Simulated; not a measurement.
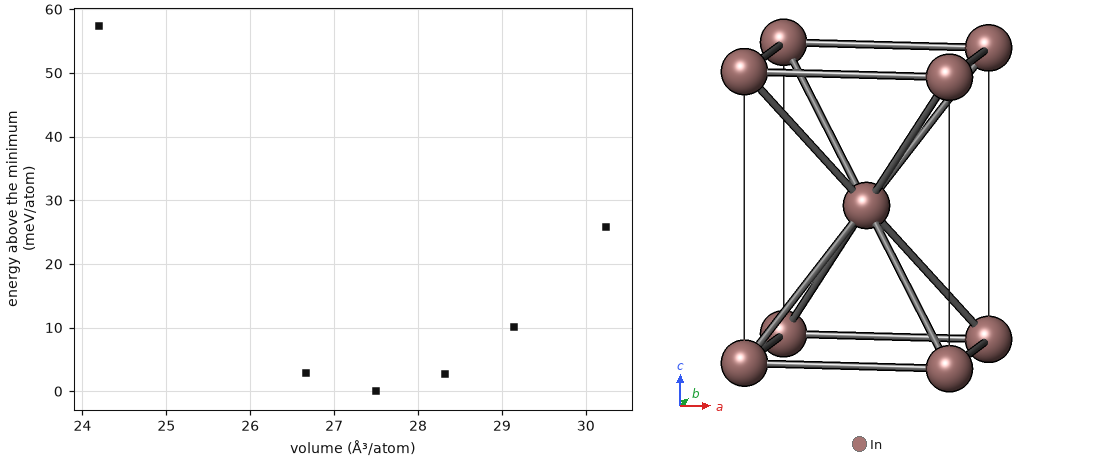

The figure shows the energy above the minimum against volume for In, space group I4/mmm (No. 139). The conventional cell is drawn beside the plot.

Structure:
```xyz
1
Lattice="-1.6951 1.6951 2.3923 1.6951 -1.6951 2.3923 1.6951 1.6951 -2.3923" Properties=species:S:1:pos:R:3 pbc="T T T"
In    0.0000    0.0000    0.0000
```

Calculation: third-order Birch-Murnaghan fit to density functional energies at scaled volumes of the given relaxed cell, shape and atoms relaxed at each volume (as far as symmetry leaves them free); energies count from the fitted minimum; plane waves with PAW datasets, Γ-centred k mesh. Level: PBE, no spin polarisation.

```tsv
setting	value
wave cutoff	420 eV
k mesh	18×18×18
occupations	Gaussian
smearing width	0.1 eV
```

The points at volume 25.021 Å³/atom and 25.845 Å³/atom are left out of the plot. What values does the calculation give there?

| volume (Å³/atom) | energy above the minimum (meV/atom) |
| --- | --- |
| 25.021 | 30.1 |
| 25.845 | 12.4 |

Wall-clock times, where recorded: PBE fixed-volume relaxation (6 runs), 18 to 21 s each; PBE cell relaxation, 91 s. They ran on one thread of Arm Neoverse V1. This isn't a like-for-like benchmark. The hosts were shared with other jobs. The program was a development build.
